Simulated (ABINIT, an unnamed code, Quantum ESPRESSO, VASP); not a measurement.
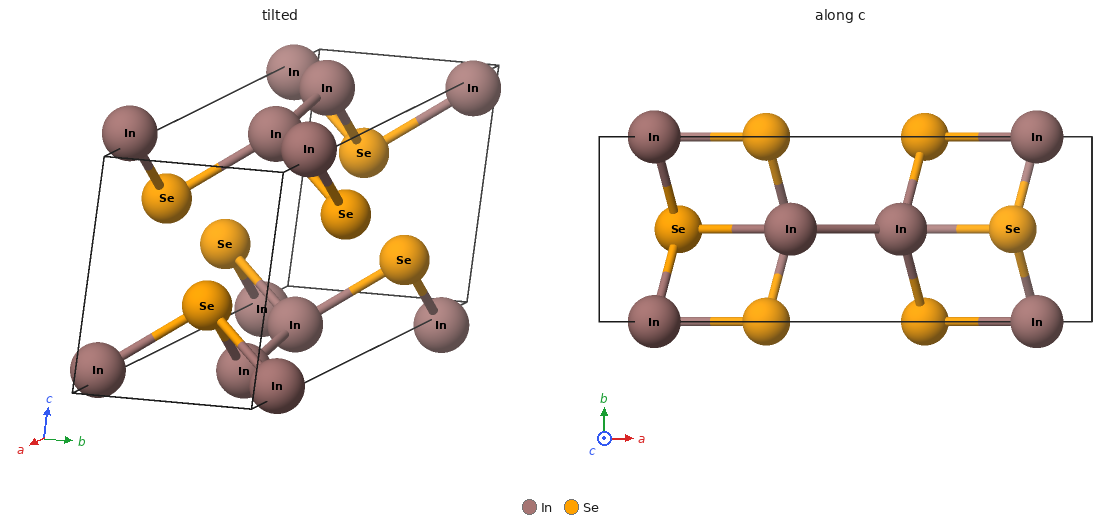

InSe, space group C2/m (No. 12), a = 11.653 Å, b = 4.109 Å, c = 5.073 Å, α = 90.00°, β = 109.86°, γ = 90.00° (28.56 Å³/atom). This ball-and-stick model is shown slightly off an axis and along the c axis. The frame is the conventional unit cell; atoms at its boundary are shown with their periodic copies. The cell is a structure listed in the Materials Project. It needn't be the stable form of this composition.

The cell was scaled uniformly, at fixed shape and fractional positions, in four programs or potential sets. Alike in all runs: functional PBE; k mesh 7 × 7 × 6 on the run's cell of 4 atoms; occupations fermi-dirac, width 0.05 eV; no spin polarisation; no spin-orbit coupling.

Energies from VASP (PBE potentials, release 64 In_d, Se):

```tsv
volume (Å³/atom)	E − E(lowest point) (meV/atom)
26.846	40.17
27.417	23.57
27.988	11.72
28.559	4.14
29.131	0.37
29.702	0.00
30.273	2.67
```

**Fit a third-order Birch-Murnaghan equation of state to these points.**

V0 = 29.48 Å³/atom, B0 = 46.0 GPa and B0′ = 4.8. V0 lies 3.2 % above the volume of the cell as given.

The same fit in all programs:

| program | V0 (Å³/atom) | B0 (GPa) | B0′ |
| --- | --- | --- | --- |
| VASP (PBE potentials, release 64 In_d, Se) | 29.48 | 46.0 | 4.8 |
| ABINIT (JTH PAW PBE v2.0) | 29.44 | 45.7 | 4.9 |
| unnamed-code LAPW (all-electron) | 29.44 | 46.0 | 4.8 |
| Quantum ESPRESSO (SSSP 1.3 efficiency) | ? | ? | ? |

**Estimate the row of Quantum ESPRESSO (SSSP 1.3 efficiency).**

V0 = 29.48 Å³/atom, B0 = 46.0 GPa and B0′ = 4.8. The other rows span 29.44 to 29.48 Å³/atom and 45.7 to 46.0 GPa.

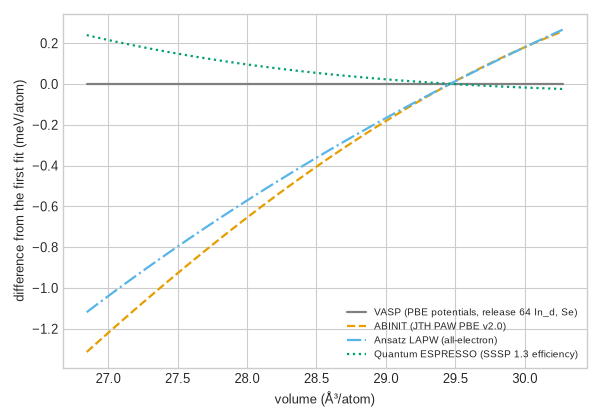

Each fitted curve, counted from its own minimum, less that of VASP (PBE potentials, release 64 In_d, Se). With one functional throughout, the spread comes from potentials, basis sets and numerical settings; B0′ is uncertain by a few tenths over so narrow a range.

Caveat: the cell was scaled at fixed shape and fractional positions, which overstates the stiffness of a crystal with free parameters, most of all of layers and chains.

How long it took:

|  | VASP | ABINIT | unnamed code | Quantum ESPRESSO |
| --- | --- | --- | --- | --- |
| wall time | – | – | 184 s | – |
| run on | 1 core | 4 cores (one MPI rank each) | 2 threads | 2 cores (one MPI rank each) |
| processor | Intel Xeon 6975P-C (Granite Rapids) | Intel Xeon Platinum 8259CL (Skylake/Cascade Lake) | Intel Xeon 6975P-C (Granite Rapids) | Arm Neoverse V1 |
| launch command | `mpirun -np 1 vasp_std > vasp.out` | `mpirun --bind-to none -np 4 abinit run.abi > log 2>&1` | not recorded | `OMP_NUM_THREADS=1 mpirun -n 2 pw.x -nk 2 -in pw.in > pw.out` |

Time, that of a single run on a host shared with other jobs (which can slow it), covers the whole scan over volumes. The unnamed code was a development build. The version of Quantum ESPRESSO was 7.5.
